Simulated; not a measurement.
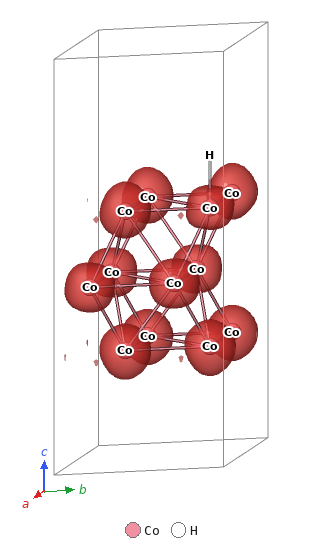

Figure 1: Co12H (slab). Isosurface of the spin density (up minus down) at +0.2 e/Å³ (red), seen slightly off an axis. Sticks mark near contacts.

Spin-polarised.

Theory: DFT PBE+D3(BJ), scalar-relativistic, plane waves, PAW.

Core electrons are frozen (PAW), and the valence fields are smoothed inside the atomic spheres.

### Where is the spin, and how is it ordered?

The largest spin moments sit on Co: +1.8 μB (×11) and +1.1 μB in one cell of 13 atoms: parallel main moments (a ferromagnetic arrangement) in this solution. The cell of the calculation (13 atoms) carries 20.2 μB of net spin moment.

The PBE+D3(BJ) relaxation behind this (13 atoms in its input) needed 8.1 min of wall time on 4 threads of AMD EPYC (Zen 3), with a peak memory of 1.9 GiB. The host was shared, and the program was a development build.
